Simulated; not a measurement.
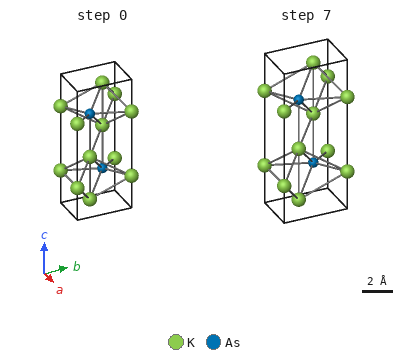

The structure of a crystal of K₃As (set up in P6_3/mmc) (coarse preliminary run) before (left) and after (right) a relaxation, at one scale.

A ball-and-stick model of the cell of the calculation, seen slightly off an axis.

Case: Li replaced by K, relaxed.

Theory: DFT PBE, scalar-relativistic, plane waves, PAW. Set-up: plane-wave cutoff 420 eV; k-point mesh 6 × 6 × 2; occupations gaussian; smearing width 0.1 eV; no spin polarisation; cell and atoms relaxed; force threshold 0.0325 eV/Å; at most 70 steps.

What changed between the two?

The energy falls by 3.869 eV per cell of the calculation in 5 accepted moves (7 points after the start). Largest force component: 0.0091 eV/Å at the start, 0.0053 eV/Å at the end. The pressure goes from 16.09 to 0.16 GPa. The SCF was repeated twice at an unchanged geometry on a basis and grid sized afresh for the cell, which shifted the energy by 78.9 meV per cell of the calculation at most. The largest moves relative to the cell, 0.058 Å, are those of K atoms. As stays in place. The volume changes by +57.8 %, with a = b 5.000 → 5.834 Å (+16.7 %), c 8.936 → 10.358 Å (+15.9 %). Near-neighbour distances that change, for instance: K–K 2.953 → 3.538 Å, As–K 3.243 → 3.805 Å, K–K 3.243 → 3.805 Å, K–K 3.260 → 3.746 Å. The space group stays P6_3/mmc (No. 194). Cost: 18 s on 2 threads of Intel(R) Xeon(R) 6975P-C (Granite Rapids), on a shared host, peak memory 0.7 GiB.
